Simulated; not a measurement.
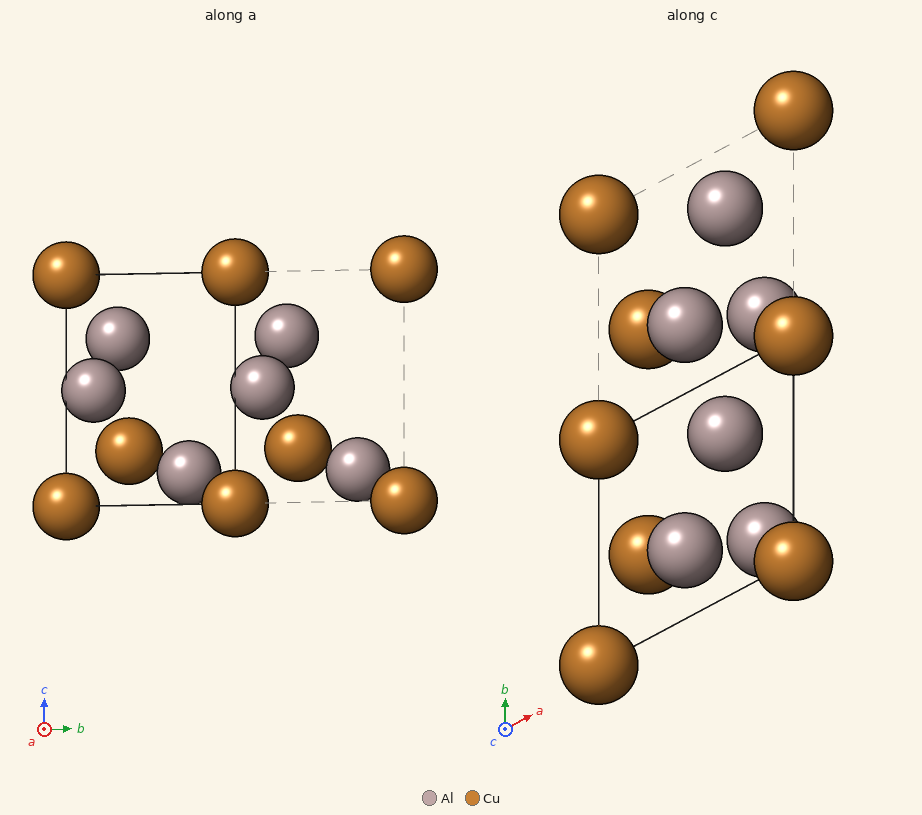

Drawn in the spheres-only manner and seen along the a axis and along the c axis. The unit cell (solid box) is repeated to 1×2×1 cells.

Al3Cu2, a = 4.13 Å, b = 4.21 Å, c = 5.09 Å, α = 88.93°, β = 89.64°, γ = 61.92°.

Theory: DFT PBEsol, scalar-relativistic, plane waves, PAW. Numerical settings: 420 eV cutoff, k-points about 0.15 Å⁻¹ apart, Gaussian smearing of 0.15 eV, no spin polarisation.

Does it come out as a metal, or with a gap?

No gap: in this calculation bands cross the Fermi level.

Give the pressure and its sign.

The computed pressure is 10.2 GPa (compressed: it would expand). The stress isn't hydrostatic: its largest component is 25.5 GPa in size.

Origin of the cell: a structure listed in the Materials Project. The cell was then strained or its atoms displaced on purpose. An electronic-structure calculation with the program was run on it.

At this level of theory the run's own cell isn't at rest (compressed, at 10 GPa and forces up to 12.7 eV/Å), so its distances can differ from those at equilibrium, the more so the softer the solid.

Cost: the PBEsol single point behind this (5 atoms in its input) took 2.4 min on 2 threads of AMD EPYC (Zen 3), with a peak memory of 1.3 GiB. Command: `dft run input.yaml --threads 2 --pin off --max-ram 5120MiB --backend cpu --events-out ev --progress --plain --runs-dir out`. The host was shared, so the time is rough. The program was a development build.
